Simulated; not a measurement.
# Single-point calculation, with input and output: Sr4Eu4S7 (part 2 of 2)

Continued. System: Sr4Eu4S7 (defect cell, 15 atoms in the cell). Method: DFT, PBEsol, plane waves, PAW, Ueff = 6 eV on Eu f, spin-polarised; cutoff 200 eV, 2×2×2 k-mesh, Gaussian smearing of 0.02 eV, collinear spins. The structure derives from a Materials Project entry. The settings are looser than a standard set-up, so the numbers are not reference values.

Geometry of the input (Å; fractional positions):
```
-4.1889  2.4184  -6.8380
4.1889  2.4184  -6.8380
0.0000  -4.8369  -6.8380
Eu 0.5001  0.0007  0.4997
Eu 0.0018  0.5024  0.4979
Eu 0.4982  0.5024  0.0014
Eu 0.0018  -0.0011  0.0014
S  0.2512  0.7519  0.7507
S  0.7511  0.7519  0.2509
S  0.2512  0.2517  0.2509
S  0.2487  0.7494  0.2484
S  0.7487  0.2493  0.2480
S  0.2484  0.2494  0.7483
S  0.7487  0.7490  0.7484
Sr 0.9998  0.5005  -0.0005
Sr 0.4989  0.9995  0.0006
Sr 1.0009  0.9995  0.4985
Sr 0.4988  0.5016  0.4985
```

### Log, continued
```
  k-point 0 ↑: bands = ["-32.3384", "-32.3272", "-32.3271", "-32.1899", "-26.8498", "-26.8377", "-26.8376", "-26.6909", "-10.9383", "-10.9375", "-10.9374", "-10.8763", "-10.8022", "-10.8020", "-10.7535", "-10.7265", "-10.7264", "-10.6860", "-10.6396", "-10.6396", "-9.0598", "-9.0597", "-9.0507", "-8.9620", "-8.8718", "-8.8717", "-8.8336", "-8.8009", "-8.8009", "-8.7537", "-8.7093", "-8.7093", "-4.1412", "-3.8386", "-3.8386", "-3.7845", "-3.5206", "-3.4623", "-3.4623", "3.9913", "4.1086", "4.1138", "4.1140", "4.9106", "4.9718", "4.9718", "4.9770", "5.0443", "5.0443", "5.0967", "5.0968", "5.1123", "5.1129", "5.1129", "5.1433", "5.2710", "5.2822", "5.2822", "5.2823", "5.2962", "5.3141", "5.3143", "5.3456", "5.3456", "5.4333", "5.4334", "5.4730", "5.4780", "5.4781", "5.5111", "5.5112", "5.5209", "5.5708", "5.5709", "5.6083", "5.6169", "5.6656", "5.6657", "5.7393", "5.8353", "5.9400", "5.9401", "6.1327", "6.1329", "6.1998", "6.3227", "6.5306", "6.5306", "8.4028", "8.9864", "9.1383", "9.1386"]
  k-point 1 ↑: bands = ["-32.3334", "-32.3296", "-32.3285", "-32.1898", "-26.8451", "-26.8414", "-26.8378", "-26.6910", "-10.9018", "-10.8732", "-10.8586", "-10.8341", "-10.8287", "-10.8175", "-10.7976", "-10.7964", "-10.7246", "-10.7002", "-10.6929", "-10.6483", "-9.0100", "-8.9825", "-8.9451", "-8.9222", "-8.9154", "-8.9049", "-8.8759", "-8.8710", "-8.7991", "-8.7835", "-8.7634", "-8.7207", "-3.9277", "-3.8072", "-3.7349", "-3.6948", "-3.6786", "-3.6113", "-3.5830", "4.2989", "4.3656", "4.4447", "4.4640", "4.6202", "4.7370", "4.8390", "4.8571", "5.0644", "5.0873", "5.1055", "5.1079", "5.1352", "5.1355", "5.1814", "5.2107", "5.2228", "5.2357", "5.2413", "5.2620", "5.3079", "5.3343", "5.3480", "5.3717", "5.4027", "5.4037", "5.4210", "5.4430", "5.4549", "5.4686", "5.4898", "5.4943", "5.5131", "5.5504", "5.5918", "5.5968", "5.6537", "5.6574", "5.6850", "5.7170", "5.7569", "5.8223", "5.8225", "5.8541", "5.9691", "6.0484", "6.1025", "6.2283", "6.3880", "8.6301", "9.4156", "9.8086", "10.0568"]
  k-point 2 ↑: bands = ["-32.3335", "-32.3295", "-32.3286", "-32.1898", "-26.8451", "-26.8414", "-26.8378", "-26.6910", "-10.9019", "-10.8731", "-10.8586", "-10.8341", "-10.8287", "-10.8175", "-10.7977", "-10.7963", "-10.7246", "-10.7001", "-10.6929", "-10.6483", "-9.0100", "-8.9825", "-8.9451", "-8.9222", "-8.9154", "-8.9049", "-8.8759", "-8.8710", "-8.7991", "-8.7836", "-8.7634", "-8.7207", "-3.9277", "-3.8072", "-3.7349", "-3.6948", "-3.6786", "-3.6113", "-3.5830", "4.2989", "4.3656", "4.4447", "4.4640", "4.6202", "4.7370", "4.8391", "4.8572", "5.0643", "5.0873", "5.1055", "5.1079", "5.1352", "5.1355", "5.1814", "5.2108", "5.2228", "5.2357", "5.2412", "5.2619", "5.3079", "5.3343", "5.3480", "5.3716", "5.4026", "5.4037", "5.4210", "5.4429", "5.4549", "5.4687", "5.4898", "5.4943", "5.5132", "5.5504", "5.5918", "5.5969", "5.6537", "5.6574", "5.6850", "5.7170", "5.7569", "5.8223", "5.8225", "5.8540", "5.9692", "6.0484", "6.1025", "6.2283", "6.3880", "8.6301", "9.4156", "9.8085", "10.0568"]
  k-point 3 ↓: bands = ["-28.7836", "-28.7775", "-28.7758", "-28.6477", "-26.8393", "-26.8353", "-26.8317", "-26.6868", "-9.0228", "-8.9998", "-8.9779", "-8.9483", "-8.9296", "-8.9168", "-8.8753", "-8.8731", "-8.8026", "-8.7899", "-8.7797", "-8.7199", "-8.4062", "-8.4003", "-8.3349", "-8.3154", "-8.2883", "-8.2832", "-8.2411", "-8.2321", "-8.1872", "-8.1525", "-8.1340", "-8.0878", "-3.8551", "-3.7401", "-3.6796", "-3.6533", "-3.5873", "-3.5238", "-3.5014", "4.4529", "4.5084", "4.6022", "4.6538", "4.7831", "5.0253", "5.0512", "5.1082", "5.3898", "5.4054", "5.4717", "5.4881", "5.5394", "5.5878", "5.6190", "5.6795", "5.7691", "5.8339", "5.8586", "5.9847", "6.1185", "9.0119", "9.7100", "10.1230", "10.3964", "10.4271", "10.6716", "11.0530", "11.1049", "11.4309", "11.4688", "11.6530", "11.9607", "12.1721", "12.4087", "12.5342", "12.5384", "12.6487", "12.7889", "12.8610", "12.8994", "13.2513", "13.2618", "13.3061", "13.4512", "13.5415", "13.6040", "13.7001", "13.7885", "13.8160", "13.8655", "13.8805", "14.1048"]
Bands: 100, of which v1, the nominal top of the filled ones, is band 75 counted from 1 (74 counted from 0)
Initial density: handed on by an earlier stage of this run
Starting moments: Σ|m| = 3 μB on 15 of 15 sites; this step starts from the density that it was given
iter 1 solved again at ethr=2.51e-8 eV; its pass at ethr=3.10e-3 eV (dr2=3.77e-5 eV) is discarded
SCF iter   1: F=—  HF=-54804.591488 eV  |F-HF|=—  |Δ(HF+E_count)|=         —  Δρ=2.13e-7 (↑2.13e-7 ↓1.63e-7)  dr2=3.42e-10  dr2_m=6.28e-11  M=28.494 μB ∫|m|=29.004 μB  β_m=0.30  ethr=2.51e-8  ⟨swp⟩=7.4  Hψ=7406  notcnv=0
eigensolver tolerance schedule: the retry pair's looser diagonalisation over-reported the residual by 110336.14 of it (diagonalisation noise at 8.52 of the residual, at the tolerance the schedule requests for it); recorded, not acted on — ethr = c·dr2/N_el stays at c = 1.0e-1
preconditioner: auto → Resta (q_TF=auto, 2.302 Å⁻¹)  ε∞=3.6  [insulator: Δε(μ)=0.126 eV  Ē_g=13.121 eV  σ=0.020 eV  W_gap=0.67  n_scr=64 (ndim 8)  ℏωp=21.1 eV  f_vac=0.000  D(μ)=19.75/eV (n_scr^D=168)  ε∞_Penn≈3.6]
spin=Collinear: Resta preconditioning applied to the charge; magnetization (m = ρ↑ − ρ↓) channel mixes plain (no charge-response kernel on spin).
SCF iter   2: F=—  HF=-54804.591487 eV  |F-HF|=—  |Δ(HF+E_count)|=   1.38e-6  Δρ=1.36e-7 (↑1.36e-7 ↓1.00e-7)  dr2=1.36e-10  dr2_m=3.64e-11  M=28.494 μB ∫|m|=29.004 μB  β_m=0.40  ethr=1.00e-12  ⟨swp⟩=12.9  Hψ=4143  notcnv=0
SCF iter   3: F=-54804.591487 eV  HF=-54804.591487 eV  |F-HF|=8.73e-11  |Δ(HF+E_count)|=  1.24e-10  Δρ=8.75e-8 (↑8.75e-8 ↓7.62e-8)  dr2=5.39e-11  dr2_m=1.98e-11  M=28.494 μB ∫|m|=29.004 μB  ethr=1.00e-12  ⟨swp⟩=1.1  Hψ=1686  notcnv=0
SCF 2 converged in 3 iterations: F = -54804.591487 eV  dr2 = 5.39e-11
```

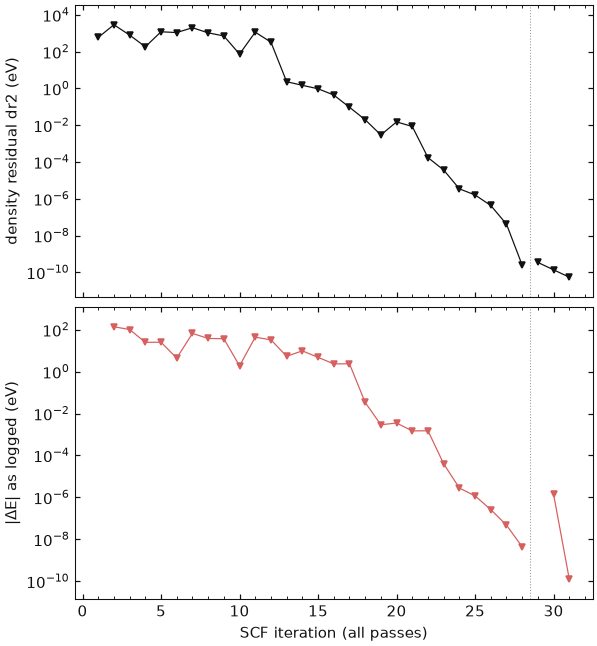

**Figure 1.** Convergence of the self-consistent field: density residual dr2 and size of the energy change against the SCF iteration. The dotted line parts a first SCF on fewer bands from the closing SCF on all bands, which starts from the first one's density. The passes take 28 and 3 iterations.

```
SCF converged after 31 iterations (28 of them on 92 bands)
Magnetization: 28.4939 μB (89.2470 up, 60.7530 down)
Absolute magnetization: 29.0039 μB (∫|ρ↑−ρ↓|, with the PAW one-centre terms)
Spin contamination: 0.0530 ħ² per cell (⟨S²⟩ above its minimum at these occupations)
Per-site moments (μB) at R_I (Å): [(6.953671580571144, 1.2149151764998458), (6.965003108288342, 1.2067816133862908), (6.965002232092475, 1.2067836914945793), (6.964973850682067, 1.2066688187977357), (-0.028661815629481873, 1.2160693108836216), (-0.028657529359045447, 1.2160170672563404), (-0.02866445219608678, 1.2160945245821932), (-0.027755124117406615, 1.2066688187977357), (-0.02930478488782656, 1.2145316009559626), (-0.02930929868236112, 1.214422332663976), (-0.029303934140678372, 1.2144830750202964), (0.00617050971859696, 1.2271823187645687), (0.008571525568263823, 1.2224441801434147), (0.008570568680093765, 1.222374553094963), (0.008570295813956165, 1.2223903418523867)]
Free energy (F): -54804.591487 eV
Harris-Foulkes:  -54804.591487 eV  (|F-HF|=8.73e-11)
Internal energy: -54804.587537 eV  (E = F + TS)
E sigma→0 (E₀):  -54804.589512 eV
Entropy (-TS):   -0.003950 eV (-0.263 meV/atom)
Fermi energy:    9.018204 eV
--- Per-component energies (eV) ---
  E_band       = -559.452490
  E_kinetic    = 3167.853873
  E_local      = -12609.867118  (includes V_loc(G=0)·N_el)
  E_nonlocal   = 3081.618308
  E_hartree    = 4677.715490
  E_xc         = -2063.577010
  E_vxc        = -2068.426062  (∫ρ·V_xc dr)
  E_hubbard    = 0.962157  (on-site DFT+U / exact-exchange correction)
  E_vhub       = -81.385329  (the Hubbard potential's part of the band-sum identity)
  E_paw        = -39952.299908  (= ΣΔE_a)
  E_vpaw       = -1404.677282  (= ΣTr[D̂ρ^β])
  E_aug_tail   = 0.000023  (compensation charges beyond the density's cutoff)
  E_ewald      = -11110.311712
  E_core_change = 3.318359  (= ΣΔE_core)
  E_smearing   = -0.003950  (= −TS)
  E_closure    = 0.000000  (closes the sum)
  Σ components = -54804.591487   (vs F -54804.591487, Δ=0.00e0)
--- Forces (eV/Å), atoms counted from 1 ---
  atom   1  Eu     0.00050082    -0.00017276     0.01642320
  atom   2  Eu     0.00127810    -0.08849426     0.08933833
  atom   3  Eu    -0.07741111     0.04414802     0.08904784
  atom   4  Eu     0.07745990     0.04469163     0.08909552
  atom   5  S      0.00011349    -0.00154981     0.17811659
  atom   6  S     -0.00243255    -0.00019138     0.17813687
  atom   7  S      0.00106845     0.00181443     0.17752942
  atom   8  S     -0.00083394     0.00003987    -0.20162453
  atom   9  S     -0.00009574     0.00262836    -0.18022636
  atom  10  S      0.00151881    -0.00190643    -0.18021611
  atom  11  S     -0.00200610    -0.00049309    -0.18003021
  atom  12  Sr     0.00014182    -0.00050796    -0.00440191
  atom  13  Sr     0.00074782     0.02831439    -0.02343655
  atom  14  Sr     0.02458193    -0.01391876    -0.02352795
  atom  15  Sr    -0.02462849    -0.01439876    -0.02422159
  max |Σ_I F_I| component: 3.48e-6 eV/Å
--- Band table (eV; the first three rows and the last of 8) ---
  k-point 0 ↑: bands = ["-32.3384", "-32.3272", "-32.3271", "-32.1899", "-26.8498", "-26.8377", "-26.8376", "-26.6909", "-10.9383", "-10.9375", "-10.9374", "-10.8763", "-10.8022", "-10.8020", "-10.7535", "-10.7265", "-10.7264", "-10.6860", "-10.6396", "-10.6395", "-9.0598", "-9.0597", "-9.0507", "-8.9620", "-8.8718", "-8.8717", "-8.8336", "-8.8009", "-8.8009", "-8.7537", "-8.7093", "-8.7093", "-4.1412", "-3.8386", "-3.8386", "-3.7845", "-3.5206", "-3.4623", "-3.4623", "3.9913", "4.1086", "4.1138", "4.1140", "4.9106", "4.9718", "4.9718", "4.9770", "5.0443", "5.0443", "5.0967", "5.0968", "5.1123", "5.1129", "5.1129", "5.1433", "5.2710", "5.2822", "5.2822", "5.2823", "5.2962", "5.3141", "5.3143", "5.3456", "5.3456", "5.4333", "5.4334", "5.4730", "5.4780", "5.4781", "5.5111", "5.5112", "5.5209", "5.5708", "5.5709", "5.6082", "5.6169", "5.6656", "5.6657", "5.7393", "5.8353", "5.9400", "5.9401", "6.1327", "6.1329", "6.1998", "6.3227", "6.5305", "6.5306", "8.4028", "8.9864", "9.1383", "9.1386", "10.5316", "10.8340", "10.8340", "11.0318", "11.2109", "11.2111", "11.3012", "11.5351"]
  k-point 1 ↑: bands = ["-32.3334", "-32.3296", "-32.3285", "-32.1898", "-26.8451", "-26.8414", "-26.8378", "-26.6910", "-10.9018", "-10.8732", "-10.8586", "-10.8342", "-10.8287", "-10.8175", "-10.7976", "-10.7964", "-10.7246", "-10.7002", "-10.6929", "-10.6483", "-9.0100", "-8.9825", "-8.9451", "-8.9222", "-8.9154", "-8.9049", "-8.8759", "-8.8710", "-8.7991", "-8.7835", "-8.7634", "-8.7207", "-3.9277", "-3.8072", "-3.7349", "-3.6948", "-3.6786", "-3.6113", "-3.5830", "4.2989", "4.3656", "4.4447", "4.4640", "4.6202", "4.7370", "4.8390", "4.8571", "5.0644", "5.0873", "5.1055", "5.1079", "5.1352", "5.1355", "5.1814", "5.2107", "5.2228", "5.2357", "5.2413", "5.2620", "5.3079", "5.3343", "5.3480", "5.3716", "5.4027", "5.4037", "5.4210", "5.4430", "5.4549", "5.4686", "5.4898", "5.4943", "5.5131", "5.5504", "5.5918", "5.5968", "5.6537", "5.6574", "5.6850", "5.7170", "5.7569", "5.8223", "5.8225", "5.8541", "5.9691", "6.0484", "6.1025", "6.2283", "6.3880", "8.6301", "9.4156", "9.8086", "10.0568", "10.1294", "10.3640", "10.8050", "10.8688", "11.1392", "11.1536", "11.3892", "11.6528"]
  k-point 2 ↑: bands = ["-32.3335", "-32.3295", "-32.3286", "-32.1898", "-26.8451", "-26.8414", "-26.8378", "-26.6910", "-10.9019", "-10.8731", "-10.8587", "-10.8341", "-10.8287", "-10.8176", "-10.7977", "-10.7963", "-10.7247", "-10.7001", "-10.6929", "-10.6483", "-9.0100", "-8.9825", "-8.9451", "-8.9222", "-8.9154", "-8.9049", "-8.8759", "-8.8710", "-8.7991", "-8.7836", "-8.7634", "-8.7207", "-3.9277", "-3.8072", "-3.7349", "-3.6948", "-3.6786", "-3.6113", "-3.5830", "4.2989", "4.3656", "4.4446", "4.4640", "4.6202", "4.7370", "4.8391", "4.8572", "5.0643", "5.0873", "5.1055", "5.1079", "5.1352", "5.1355", "5.1814", "5.2108", "5.2228", "5.2357", "5.2412", "5.2619", "5.3079", "5.3343", "5.3480", "5.3716", "5.4026", "5.4037", "5.4210", "5.4429", "5.4549", "5.4687", "5.4898", "5.4943", "5.5132", "5.5504", "5.5918", "5.5969", "5.6536", "5.6574", "5.6850", "5.7170", "5.7569", "5.8223", "5.8225", "5.8540", "5.9692", "6.0484", "6.1025", "6.2283", "6.3880", "8.6301", "9.4156", "9.8085", "10.0568", "10.1295", "10.3640", "10.8050", "10.8688", "11.1391", "11.1536", "11.3892", "11.6529"]
  k-point 3 ↓: bands = ["-28.7836", "-28.7775", "-28.7758", "-28.6477", "-26.8393", "-26.8353", "-26.8317", "-26.6868", "-9.0228", "-8.9998", "-8.9779", "-8.9483", "-8.9296", "-8.9168", "-8.8753", "-8.8731", "-8.8026", "-8.7899", "-8.7797", "-8.7199", "-8.4063", "-8.4003", "-8.3349", "-8.3154", "-8.2883", "-8.2832", "-8.2411", "-8.2321", "-8.1872", "-8.1525", "-8.1340", "-8.0878", "-3.8551", "-3.7401", "-3.6796", "-3.6533", "-3.5873", "-3.5238", "-3.5014", "4.4529", "4.5084", "4.6022", "4.6538", "4.7831", "5.0253", "5.0512", "5.1082", "5.3898", "5.4054", "5.4717", "5.4881", "5.5394", "5.5878", "5.6190", "5.6795", "5.7691", "5.8339", "5.8586", "5.9847", "6.1185", "9.0119", "9.7100", "10.1230", "10.3964", "10.4271", "10.6716", "11.0530", "11.1049", "11.4309", "11.4688", "11.6530", "11.9607", "12.1721", "12.4087", "12.5342", "12.5384", "12.6487", "12.7889", "12.8610", "12.8994", "13.2513", "13.2618", "13.3061", "13.4512", "13.5415", "13.6040", "13.7001", "13.7885", "13.8160", "13.8655", "13.8805", "14.1048", "14.1867", "14.1925", "14.4314", "14.5807", "14.5955", "14.7538", "14.8803", "14.9327"]
Occupation matrices written to [file]
```

### Results in brief

| quantity | value |
| --- | --- |
| outcome | converged |
| electrons treated | 150 |
| free energy | −54804.5915 eV |
| Fermi energy | 9.018 eV |
| gap on the k-point mesh | none (metallic) |
| net moment of the cell | 28.49 μB |
| integrated absolute moment | 29.00 μB |
| largest force (length of the vector) | 0.202 eV/Å |
| hardware | 8 threads of Arm Neoverse V2, 24 GiB of memory available, shared host |
| wall time | 12 s (CPU time 85 s) |
| peak memory | 0.82 GiB |

### Notes

Settings chosen away from the usual ones: basis.ecutwfc set to 200 eV (from 420); scf.convergence.dr2_threshold set to 1e-08. These settings are looser than, or depart from, a standard set-up, so the numbers are not reference values for this system. Warnings of the run: the cutoff is below the recommended one. DFT+U on an f shell has many self-consistent states, and spin–orbit coupling is left out here.
